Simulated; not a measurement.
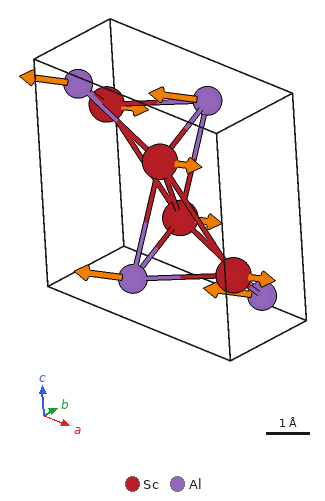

Lattice vibrations of crystalline ScAl, space group Cmcm (No. 63), at the zone centre of a doubled cell. The levels lie at 43 (×2), 150, 167 (×2), 171 (×2), 174, 179, 224, 229, 235 (×2), 243 (×2), 269, 275, 294, 335 (×2), 350 cm⁻¹. One mode is drawn. Displacements are drawn as orange arrows; their common scale and sign are arbitrary. A ball-and-stick model of the cell of the calculation, seen slightly off an axis.

Computed with DFT PBEsol, scalar-relativistic, plane waves, PAW. (plane-wave cutoff 420 eV; k-point mesh 10 × 10 × 10; occupations gaussian; smearing width 0.15 eV; no spin polarisation)

> Which of these frequencies is the drawn mode's?

The level at 224 cm⁻¹. This is a non-degenerate mode, level 7 of 15, counted from below (the three translations aside). The Al sublattice moves against the Sc sublattice, along [1 1 0] of the drawn cell; the kinetic energy is shared as Al 62 %, Sc 38 %. It repeats in both halves of the doubled cell: it is a zone-centre mode of the crystal.

Timing: the PBEsol phonon run behind this took 5.7 min of wall time on 2 threads of Intel Xeon 6975P-C (Granite Rapids), with a peak memory of 2.5 GiB. The host was shared with other jobs. The program was a development build.
